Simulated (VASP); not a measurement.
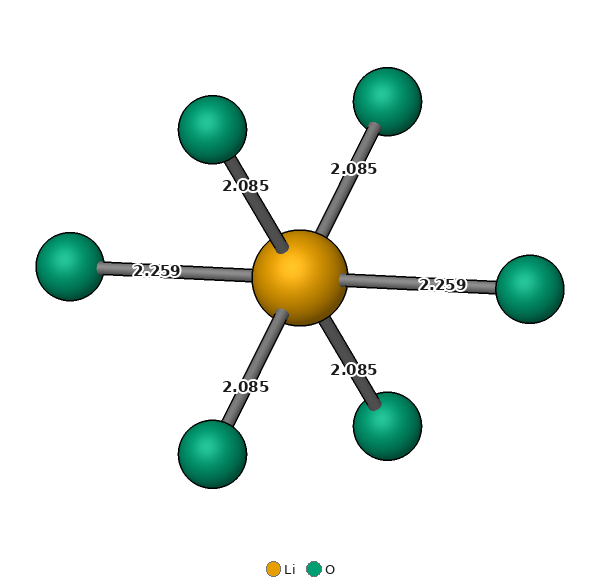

The surroundings of site Li1 (at 0.000, 0.500, 0.500) in LiMnO₂ (C2/m), with bond lengths in Å.

Origin of the cell: a cell listed in the Materials Project, as set up for an electronic-structure calculation.

```
CELL_PARAMETERS angstrom
5.44074 0.00000 0.00000
0.00000 2.80987 0.00000
-2.36769 0.00000 4.80626
ATOMIC_POSITIONS crystal
Mn 0.00000 0.00000 0.00000
O 0.27363 0.00000 0.76623
O 0.72637 0.00000 0.23377
Li 0.00000 0.50000 0.50000
Mn 0.50000 0.50000 0.00000
O 0.77363 0.50000 0.76623
O 0.22637 0.50000 0.23377
Li 0.50000 0.00000 0.50000
```

Bond valence s = exp((R0 − d)/b), R0 fitted to published crystal structures with b = 0.37 Å; R0 in Å: Li+–O 1.449.

### Calculate the bond-valence sum of Li1 from the bonds drawn.

4 × 0.179 + 2 × 0.112 = 0.94 v.u., against a formal valence of 1: a close match.

Further R0 (Å): Mn3+–O 1.745.

### And over the whole structure?

| site | x, y, z | formal valence | bond-valence sum | difference |
| --- | --- | --- | --- | --- |
| Mn1 | 0.000, 0.000, 0.000 | +3 | 2.94 | -0.06 |
| O1 | 0.274, 0.000, 0.766 | −2 | 1.95 | -0.05 |
| Li1 | 0.000, 0.500, 0.500 | +1 | 0.97 | -0.03 |

These sums include all anions within 5 Å. The global instability index (root mean square of the differences over all atoms) is 0.05 v.u.: little strain. The cell was not relaxed for this table, and a volume that is off by a few per cent shifts all sums together.

Timing: the PBE single point behind this (4 atoms in its input) took 5.8 min (wall time) on one MPI rank of Intel Xeon Platinum 8488C (Sapphire Rapids). Command: `mpirun -np 1 vasp_std > vasp.out`. The host was shared with other jobs, which can slow a run.
